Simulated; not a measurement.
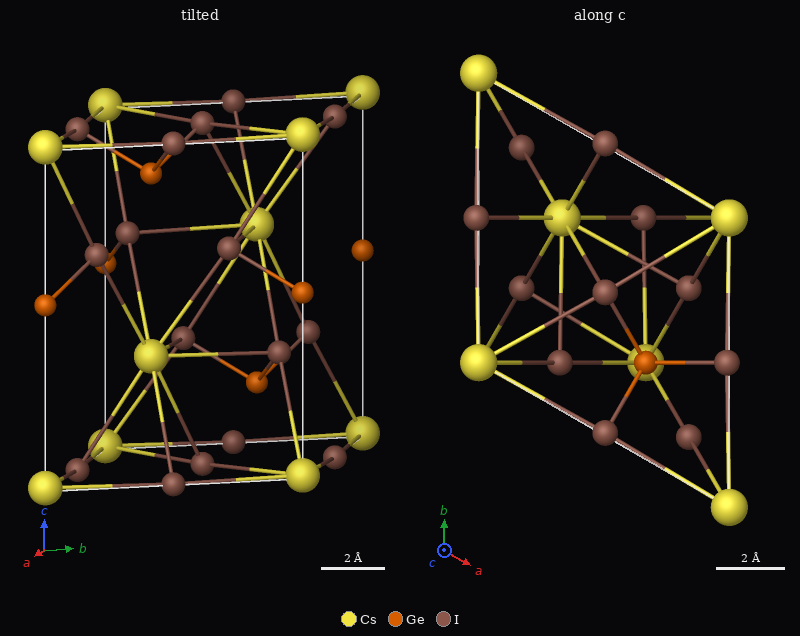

Structure drawing (ball-and-stick), viewed slightly off an axis and along the c axis. The box is the conventional unit cell; atoms on or close to its faces, edges and corners are drawn wherever they repeat. Cell: a = 8.554 Å, b = 8.554 Å, c = 10.968 Å, α = 90.00°, β = 90.00°, γ = 120.00°.

Summary of the structure:

- The formula is CsGeI$_{3}$.
- Its lattice is rhombohedral (trigonal R), its space group R3m (No. 160).
- The cell has 15 atoms, namely 3 Cs, 3 Ge, 9 I.
- Each Cs has twelve I in a cuboctahedral arrangement at about 4.3 to 4.5 Å. Ge sits among three I in a trigonal pyramidal arrangement at about 2.7 Å. Each I atom has four Cs and one Ge in a distorted square pyramidal arrangement (about 4.3 to 4.5 Å to Cs, 2.7 Å to Ge) around it.
- With all bonds counted the structure is a three-dimensional framework. Leaving out the bonds to Cs, what remains is separate GeI3 groups.

The structure comes from a structure based on an entry of the Crystallography Open Database. The cell was then strained or its atoms displaced on purpose. An electronic-structure calculation with the program was run on it.

At this level of theory the run's own cell isn't at rest (forces up to 0.6 eV/Å), so its distances can differ from those at equilibrium, the more so the softer the solid.

Timing: the HSE06 single point behind this (5 atoms in its input) took 54 s (wall time) on 4 threads of Arm Neoverse V1, with a peak memory of 1.5 GiB. Command: `dft run input.yaml --threads 4 --pin off --max-ram 4608MiB --backend cpu --events-out ev --progress --plain --runs-dir out`. The host was shared with other jobs. The program was a development build.
